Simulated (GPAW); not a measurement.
# Pb (Lead) (Fm-3m) in GPAW: notebook

One crystal, Pb (Lead), is run at these levels: optB88-vdW, mBEEF, SOGGA, PBEint; tasks: equation of state, band structure.

Program: GPAW 26.7.0. These are calculated values, not measurements. Logs are shortened: lines on timing, memory, paths and dates and some standing lists are left out, and cuts for length are marked. The log counts tension as positive stress, the text compression.

### 1 Starting point

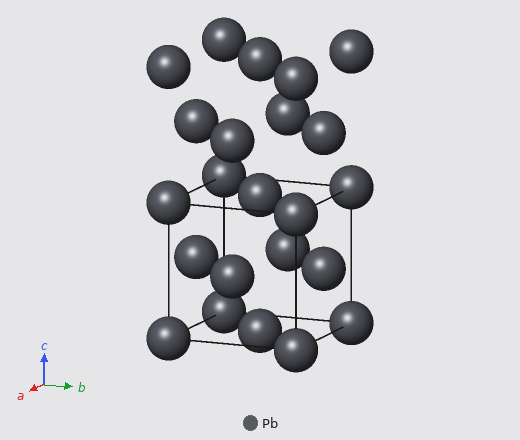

The structure, seen slightly off an axis (lead dark grey).

### 2 Equation of state, optB88-vdW

Input file run.py:

```python
from ase.eos import EquationOfState
from ase.io import Trajectory
from ase.spacegroup import crystal
from ase.units import GPa
from gpaw import GPAW, PW

# Pb 4a
atoms = crystal(['Pb'],
                basis=[[0.0, 0.0, 0.0]],
                spacegroup=225, setting=1,  # Fm-3m
                cellpar=[4.95004, 4.95004, 4.95004, 90.0, 90.0, 90.0],
                primitive_cell=True)

traj = Trajectory('eos.traj', 'w')
volumes, energies = [], []
for x in [0.94, 0.96, 0.98, 1.0, 1.02, 1.04, 1.06]:
    a = atoms.copy()
    a.set_cell(atoms.cell * x**(1 / 3), scale_atoms=True)
    calc = GPAW(mode=PW(600),
                xc={'name': 'optB88-vdW', 'backend': 'libvdwxc'},
                kpts={'size': (9, 9, 9), 'gamma': True},
                occupations={'name': 'fermi-dirac', 'width': 0.05},
                nbands=14,
                convergence={'density': 1e-05, 'energy': 1e-05},
                maxiter=150,
                legacy_gpaw=True,
                txt=f'eos-{x:.2f}.txt')
    a.calc = calc
    energies.append(a.get_potential_energy(force_consistent=True))
    volumes.append(a.get_volume())
    calc.write(f'eos-{x:.2f}.gpw')
    traj.write(a)
    print(f'{x:.2f} {volumes[-1]:10.4f} A^3 {energies[-1]:14.6f} eV', flush=True)

v0, e0, B = EquationOfState(volumes, energies, eos='birchmurnaghan').fit()
print(f'V0 = {v0:.4f} A^3, E0 = {e0:.6f} eV, B0 = {B / GPa:.2f} GPa')
```

Potentials or basis: GPAW PAW data sets (gpaw-data 1.2.1), pw.

On the command line:

```bash
$ OMP_NUM_THREADS=1 python run.py
```

The log of the run:

```text
___ ___ ___ _ _ _
 |   |   |_  | | | |
 | | | | | . | | | |
 |__ |  _|___|_____|  26.7.0
 |___|_|

Input parameters:
  convergence: {density: 1e-05,
                energy: 1e-05}
  kpts: {gamma: True,
         size: (9, 9, 9)}
  maxiter: 150
  mode: {ecut: 600.0,
         name: pw}
  nbands: 14
  occupations: {name: fermi-dirac,
                width: 0.05}
  xc: {backend: libvdwxc,
       name: optB88-vdW}

System changes: positions, numbers, cell, pbc, initial_charges, initial_magmoms

Initialize ...

species:
  Pb:
    name:    Lead
    Z:       82.0
    valence: 14
    core:    68
    charge:  0.0  # [|e|]
    compensation charges:
      type: gauss
      rc: 0.38  # [Å]
      lmax: 2
    cutoffs:
      filter: 2.36  # [Å]
      core: 2.43  # [Å]
    projectors
    | kind |    occ | energy [eV] | rcut [Å] |
    |------|--------|-------------|----------|
    |   6s |  2.000 |     -11.969 |    1.259 |
    |   6p |  2.000 |      -3.506 |    1.275 |
    |   5d | 10.000 |     -21.211 |    1.217 |
    |    s |        |      15.243 |    1.259 |
    |    p |        |      23.705 |    1.275 |
    |    d |        |       6.001 |    1.217 |

    Using partial waves for Pb as LCAO basis

Reference energy: -567274.463364  # eV

Spin-paired calculation

Convergence criteria:
 Maximum [total energy] change in last 3 cyles: 1e-05 eV / valence electron
 Maximum integral of absolute [dens]ity change: 1e-05 electrons / valence electron
 Maximum integral of absolute [eigenst]ate change: 4e-08 eV^2 / valence electron
 Maximum number of scf [iter]ations: 150
 (Square brackets indicate name in SCF output, whereas a 'c' in
 the SCF output indicates the quantity has converged.)

Symmetries present (total): 48

  ( 1  0  0)  ( 1  0  0)  ( 1  0  0)  ( 1  0  0)  ( 1  0 -1)  ( 1  0 -1)
  ( 1  0 -1)  ( 1 -1  0)  ( 0  1  0)  ( 0  0  1)  ( 1  0  0)  ( 1 -1  0)
  ( 1 -1  0)  ( 1  0 -1)  ( 0  0  1)  ( 0  1  0)  ( 1 -1  0)  ( 1  0  0)

  ( 1  0 -1)  ( 1  0 -1)  ( 1 -1  0)  ( 1 -1  0)  ( 1 -1  0)  ( 1 -1  0)
  ( 0  1 -1)  ( 0  0 -1)  ( 1  0  0)  ( 1  0 -1)  ( 0 -1  1)  ( 0 -1  0)
  ( 0  0 -1)  ( 0  1 -1)  ( 1  0 -1)  ( 1  0  0)  ( 0 -1  0)  ( 0 -1  1)

  ( 0  1  0)  ( 0  1  0)  ( 0  1  0)  ( 0  1  0)  ( 0  1 -1)  ( 0  1 -1)
  ( 1  0  0)  ( 0  1 -1)  ( 0  0  1)  (-1  1  0)  ( 1  0 -1)  ( 0  1  0)
  ( 0  0  1)  (-1  1  0)  ( 1  0  0)  ( 0  1 -1)  ( 0  0 -1)  (-1  1  0)

  ( 0  1 -1)  ( 0  1 -1)  ( 0  0  1)  ( 0  0  1)  ( 0  0  1)  ( 0  0  1)
  ( 0  0 -1)  (-1  1  0)  ( 1  0  0)  ( 0  1  0)  ( 0 -1  1)  (-1  0  1)
  ( 1  0 -1)  ( 0  1  0)  ( 0  1  0)  ( 1  0  0)  (-1  0  1)  ( 0 -1  1)

  ( 0  0 -1)  ( 0  0 -1)  ( 0  0 -1)  ( 0  0 -1)  ( 0 -1  1)  ( 0 -1  1)
  ( 1  0 -1)  ( 0  1 -1)  ( 0 -1  0)  (-1  0  0)  ( 1 -1  0)  ( 0  0  1)
  ( 0  1 -1)  ( 1  0 -1)  (-1  0  0)  ( 0 -1  0)  ( 0 -1  0)  (-1  0  1)

  ( 0 -1  1)  ( 0 -1  1)  ( 0 -1  0)  ( 0 -1  0)  ( 0 -1  0)  ( 0 -1  0)
  ( 0 -1  0)  (-1  0  1)  ( 1 -1  0)  ( 0  0 -1)  ( 0 -1  1)  (-1  0  0)
  ( 1 -1  0)  ( 0  0  1)  ( 0 -1  1)  (-1  0  0)  ( 1 -1  0)  ( 0  0 -1)

  (-1  1  0)  (-1  1  0)  (-1  1  0)  (-1  1  0)  (-1  0  1)  (-1  0  1)
  ( 0  1  0)  ( 0  1 -1)  (-1  0  1)  (-1  0  0)  ( 0  0  1)  ( 0 -1  1)
  ( 0  1 -1)  ( 0  1  0)  (-1  0  0)  (-1  0  1)  ( 0 -1  1)  ( 0  0  1)

  (-1  0  1)  (-1  0  1)  (-1  0  0)  (-1  0  0)  (-1  0  0)  (-1  0  0)
  (-1  1  0)  (-1  0  0)  ( 0  0 -1)  ( 0 -1  0)  (-1  1  0)  (-1  0  1)
  (-1  0  0)  (-1  1  0)  ( 0 -1  0)  ( 0  0 -1)  (-1  0  1)  (-1  1  0)

729 k-points: 9 x 9 x 9 Monkhorst-Pack grid
35 k-points in the irreducible part of the Brillouin zone
       k-points in crystal coordinates                weights
   0:     0.00000000    0.00000000    0.00000000          1/729
   1:     0.11111111    0.11111111    0.00000000          6/729
   2:     0.11111111    0.11111111    0.11111111          8/729
   3:     0.22222222    0.11111111    0.11111111         12/729
   4:     0.22222222    0.22222222    0.00000000          6/729
   5:     0.22222222    0.22222222    0.11111111         24/729
   6:     0.22222222    0.22222222    0.22222222          8/729
   7:     0.33333333    0.22222222    0.11111111         24/729
   8:     0.33333333    0.22222222    0.22222222         24/729
   9:     0.33333333    0.33333333   -0.33333333         12/729
          ...
  34:     0.44444444    0.44444444    0.44444444          8/729

Wave functions: Plane wave expansion
  Cutoff energy: 600.000 eV
  Number of coefficients (min, max): 937, 963
  Pulay-stress correction: 0.000000 eV/Ang^3 (de/decut=0.000000)
  Using FFTW library
  ScaLapack parameters: grid=1x1, blocksize=None
  Wavefunction extrapolation:
    Improved wavefunction reuse through dual PAW basis

Occupation numbers: Fermi-Dirac:
  width: 0.0500  # eV

Eigensolver
   Davidson(niter=2)

Densities:
  Coarse grid: 20*20*20 grid
  Fine grid: 40*40*40 grid
  Total Charge: 0.000000

Density mixing:
  Method: separate
  Backend: msr1
  Linear mixing parameter: 0.05
  old densities: 10
  Width of damping distribution: 1.1
  Damping of long wavelength oscillations: 20

Hamiltonian:
  XC and Coulomb potentials evaluated on a 40*40*40 grid
  Using the optB88 Exchange-Correlation functional
  External potential:
    NoExternalPotential

XC parameters: optB88 with libvdwxc
  Mode: serial
  Semilocal: GGA_X_OPTB88_VDW+LDA_C_PW with 2 nearest neighbor stencil
  Corresponding non-local functional: vdW-DF
  Local blocksize: 40 x 40 x 40
  PAW datasets: PBE

Number of atoms: 1
Number of atomic orbitals: 9
Number of bands in calculation: 14
Number of valence electrons: 14
Bands to converge: occupied

... initialized

Initializing position-dependent things.

Density initialized from atomic densities
Creating initial wave functions:
  9 bands from LCAO basis set
  5 bands from random numbers

       Pb

Atomic positions and initial magnetic moments

Positions:
   0 Pb     0.000000    0.000000    0.000000    ( 0.0000,  0.0000,  0.0000)

Unit cell:
           periodic     x           y           z      points  spacing
  1. axis:    yes    0.000000    2.424495    2.424495    20     0.1400
  2. axis:    yes    2.424495    0.000000    2.424495    20     0.1400
  3. axis:    yes    2.424495    2.424495    0.000000    20     0.1400

  Lengths:   3.428754   3.428754   3.428754
  Angles:   60.000000  60.000000  60.000000

Effective grid spacing dv^(1/3) = 0.1527

iter:   1   -59.990521
iter:   2   -59.994925   -1.71  -1.88
iter:   3   -59.993545   -2.14  -1.88
iter:   4   -59.992318   -3.35  -2.41
iter:   5   -59.994210   -3.50  -2.39
iter:   6   -59.993690   -4.42  -2.52
iter:   7   -59.993779   -5.49  -2.62
iter:   8   -59.994432   -4.33  -2.64
iter:   9   -59.994774   -3.72  -2.85
iter:  10   -59.994773   -6.01  -3.28
iter:  11   -59.994773c  -6.20  -3.88
iter:  12   -59.994774c  -6.78  -4.23
iter:  13   -59.994774c  -7.69c -4.44
iter:  14   -59.994774c  -8.70c -5.51c

Converged after 14 iterations.

Dipole moment: (-0.000000, -0.000000, -0.000000) |e|*Ang

Energy contributions relative to reference atoms: (reference = -567274.463364)

Kinetic:        +11.270105
Potential:      -10.081495
External:        +0.000000
XC:             -60.749050
Entropy (-ST):   -0.003486
Local:           -0.432591
SIC:             +0.000000
--------------------------
Free energy:    -59.996517
Extrapolated:   -59.994774

Non-local optB88 correlation energy: 0.831378
Semilocal GGA_X_OPTB88_VDW+LDA_C_PW energy: -85.400432
(Not including atomic contributions)
Showing only first 2 kpts
 Kpt  Band  Eigenvalues  Occupancy
  0     5     -3.84595    2.00000
  0     6     16.06929    0.00000
  0     7     16.06929    0.00000
  0     8     16.06929    0.00000

  1     5     -3.50933    2.00000
  1     6     14.46878    0.00000
  1     7     14.81042    0.00000
  1     8     14.81042    0.00000

Fermi level: 8.10783

No gap
No difference between direct/indirect transitions
Writing to eos-0.94.gpw (mode='')
```

eos-0.96.txt:

```text
   0.11111111         12/729
   4:     0.22222222    0.22222222    0.00000000          6/729
   5:     0.22222222    0.22222222    0.11111111         24/729
   6:     0.22222222    0.22222222    0.22222222          8/729
   7:     0.33333333    0.22222222    0.11111111         24/729
   8:     0.33333333    0.22222222    0.22222222         24/729
   9:     0.33333333    0.33333333   -0.33333333         12/729
          ...
  34:     0.44444444    0.44444444    0.44444444          8/729
[... 108 lines left out ...]
(Not including atomic contributions)
Showing only first 2 kpts
 Kpt  Band  Eigenvalues  Occupancy
  0     5     -3.95223    2.00000
  0     6     15.63810    0.00000
  0     7     15.63810    0.00000
  0     8     15.63810    0.00000

  1     5     -3.62283    2.00000
  1     6     14.04172    0.00000
  1     7     14.41728    0.00000
  1     8     14.41728    0.00000

Fermi level: 7.85972

No gap
No difference between direct/indirect transitions
Writing to eos-0.96.gpw (mode='')
```

Wall time 67 s (1 thread of Arm Neoverse V1, shared host); peak memory 0.18 GiB.

Results:

```yaml
Equilibrium_volume: 31.73 Å³/atom
Bulk_modulus: 42 GPa
Pressure_derivative_of_the_bulk_modulus: 5.3
```

Energy against volume, from the lowest point:
```
volume (Å³/atom)  energy (meV/atom)
          28.503              54.02
          29.110              34.02
          29.716              19.18
          30.323               8.93
          30.929               2.78
          31.535               0.00
          32.142               0.64
```

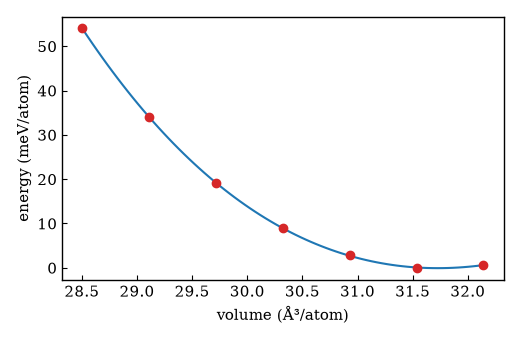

E(V) and its fit.

Caveat: the PAW data sets were made with another functional, which shifts forces and pressure a little.

### 3 Band structure, mBEEF, spin-orbit coupling, no magnetisation

Input file run.py:

```python
import numpy as np
from ase.dft.bandgap import bandgap
from ase.io import write
from ase.spacegroup import crystal
from ase.units import GPa
from gpaw import GPAW, PW
from gpaw.spinorbit import soc_eigenstates

# Pb 4a
atoms = crystal(['Pb'],
                basis=[[0.0, 0.0, 0.0]],
                spacegroup=225, setting=1,  # Fm-3m
                cellpar=[4.95004, 4.95004, 4.95004, 90.0, 90.0, 90.0],
                primitive_cell=True)

calc = GPAW(mode=PW(600),
            xc='mBEEF',
            kpts={'size': (9, 9, 9), 'gamma': True},
            occupations={'name': 'fermi-dirac', 'width': 0.05},
            nbands=14,
            convergence={'density': 1e-05, 'energy': 1e-05},
            maxiter=150,
            txt='gpaw.txt')
atoms.calc = calc
energy = atoms.get_potential_energy()
forces = atoms.get_forces()
stress = atoms.get_stress()
calc.write('gs.gpw')
write('result.traj', atoms)
print(f'Energy: {energy:.6f} eV')
print('Forces (eV/A):')
print(forces.round(4))
print('Stress (GPa):', (stress / GPa).round(3))
print('Fermi level:', round(calc.get_fermi_level(), 4), 'eV')
print(f'Gap: {bandgap(calc)[0]:.4f} eV, direct: {bandgap(calc, direct=True)[0]:.4f} eV')

path = atoms.cell.bandpath('GXWKGLUWLK,UX', npoints=100, eps=1e-4)
bs_calc = calc.fixed_density(kpts=path, symmetry='off', nbands=23,
                             convergence={'bands': 'CBM+6.0', 'eigenstates': 1e-6}, txt='bands.txt')
bs = bs_calc.band_structure()
bs.write('bs.json')
print(f'Gap on the path: {bandgap(bs_calc)[0]:.4f} eV')

soc = soc_eigenstates(bs_calc, theta=0, phi=0, ignore_xc_potential=True)
np.savetxt('soc_bands.dat', soc.eigenvalues(), fmt='%.4f')
mesh = soc_eigenstates('gs.gpw', theta=0, phi=0, ignore_xc_potential=True)
np.savetxt('soc_mesh.dat', mesh.eigenvalues(), fmt='%.4f')
print('Fermi level with spin-orbit coupling:', round(mesh.fermi_level, 4), 'eV')
```

Potentials or basis: GPAW PAW data sets (gpaw-data 1.2.1), pw.

On the command line:

```bash
$ OMP_NUM_THREADS=1 python run.py
```

Run time: 74 s. Hardware: 1 thread of Arm Neoverse V1, shared host; peak memory 0.35 GiB.

It converged, with:

| Property | Result |
| --- | --- |
| Free energy | -325.3534 eV |
| Pressure | -0.1 GPa |
| Band gap along the path | none (metal or under the smearing width) |

Levels at the corners of the path, in eV from the Fermi level:
```tsv
point	band 12	band 13	band 14	band 15	band 16	band 17
Γ	-11.98	4.80	4.80	9.17	9.17	9.17
X	-6.59	-3.66	-3.66	1.45	1.45	3.06
W	-6.48	-2.40	-2.40	-0.79	-0.79	0.69
K	-6.69	-2.83	-2.83	-0.98	-0.98	3.27
Γ	-11.98	4.80	4.80	9.17	9.17	9.17
L	-8.12	-4.44	-4.44	4.55	4.55	7.05
U	-6.69	-2.82	-2.82	-0.98	-0.98	3.27
W	-6.48	-2.40	-2.40	-0.79	-0.79	0.69
L	-8.12	-4.44	-4.44	4.55	4.55	7.05
K	-6.69	-2.83	-2.83	-0.98	-0.98	3.27
U	-6.69	-2.82	-2.82	-0.98	-0.98	3.27
X	-6.59	-3.66	-3.66	1.45	1.45	3.06
```

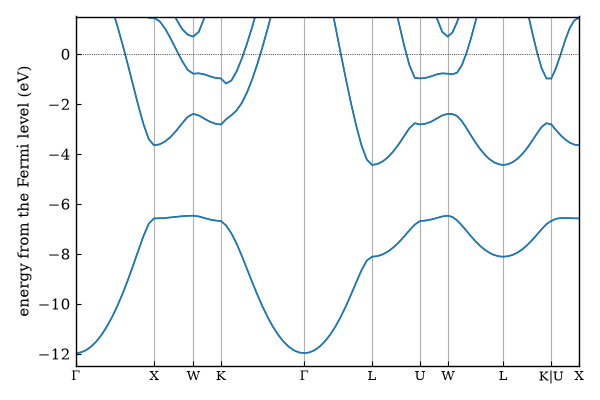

Bands along the path. Deeper bands lie below the picture.

Caveat: spin-orbit coupling was added after a scalar SCF, so levels and gaps hold it while energy, forces, pressure and moments don't; this program's spin-orbit splittings come out too wide for heavy elements; the PAW data sets were made with another functional, which shifts forces and pressure a little.

(Part 1 of 3 ends here.)
